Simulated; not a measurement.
## Electronic structure of CdO in real space

```
Cd O
1.0
     2.20586    0.00000   -2.20586
    -2.20586    2.20586    0.00000
     4.29526    4.29526    4.29526
Cd O
3 3
Direct
  0.00000 0.00000 0.00000
  0.66667 0.33333 0.33333
  0.33333 0.66667 0.66667
  0.33333 0.66667 0.16667
  0.00000 0.00000 0.50000
  0.66667 0.33333 0.83333
```

Space group R-3m; computed pressure about 43 GPa in this cell.

Level of theory: DFT LDA, scalar-relativistic, plane waves, PAW.

Core electrons are frozen (PAW), and the valence fields are smoothed inside the atomic spheres.

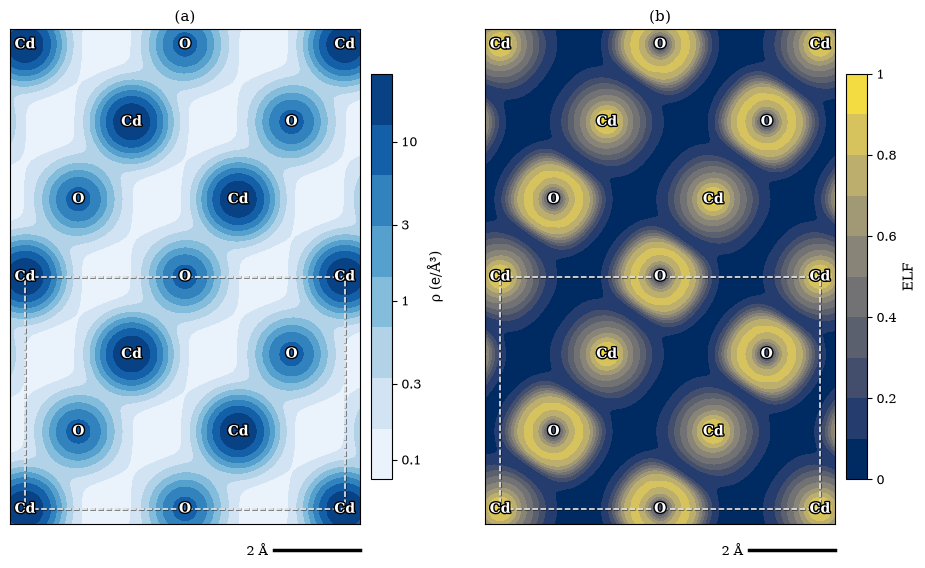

Figure 1. (a) valence pseudo-density; (b) electron localisation function on the (110) plane of the conventional cell.

### What does the map show?

- Atoms in the plane: Cd and O.
- Cd–O (2.19 Å): ρ is about 0.53 e/Å³ halfway; the ELF peaks at about 0.80 in the valence shell of O, 0.6 Å from its nucleus, and drops to about 0.10 between the two atoms (no localised pair shows between them).
- Between the atoms the lowest density in this plane is 0.08 e/Å³.
- The features right at Cd lie inside the PAW spheres, where the map follows smoothed inner orbitals and isn't to be read closely.

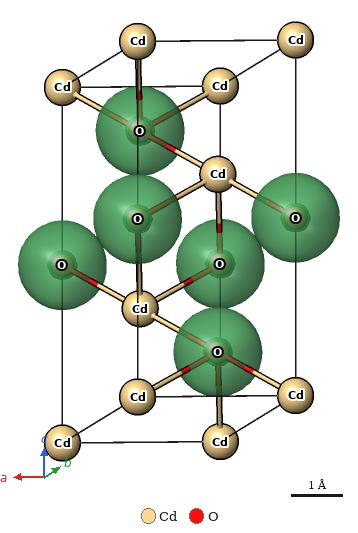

Figure 2. Isosurface of the electron localisation function at 0.6 (green), seen at an oblique angle. Core shells and regions of very low density are left out. Sticks mark near contacts.

### Where are the electrons localised?

The surface consists of three regions wrapped around O (the valence shell of each), counted in one cell of 6 atoms. Regions shared between cells count once.

### Metal or insulator at this level of theory?

It has no gap at the Fermi level in this calculation.

Time and hardware: the LDA single point behind this (2 atoms in its input) needed 27 s on one thread of Arm Neoverse N1, with a peak memory of 0.47 GiB. Command: `dft run input.yaml --threads 1 --pin off --max-ram 2048MiB --backend cpu --events-out ev --progress --plain --runs-dir out`. The host was shared, and the program was a development build.
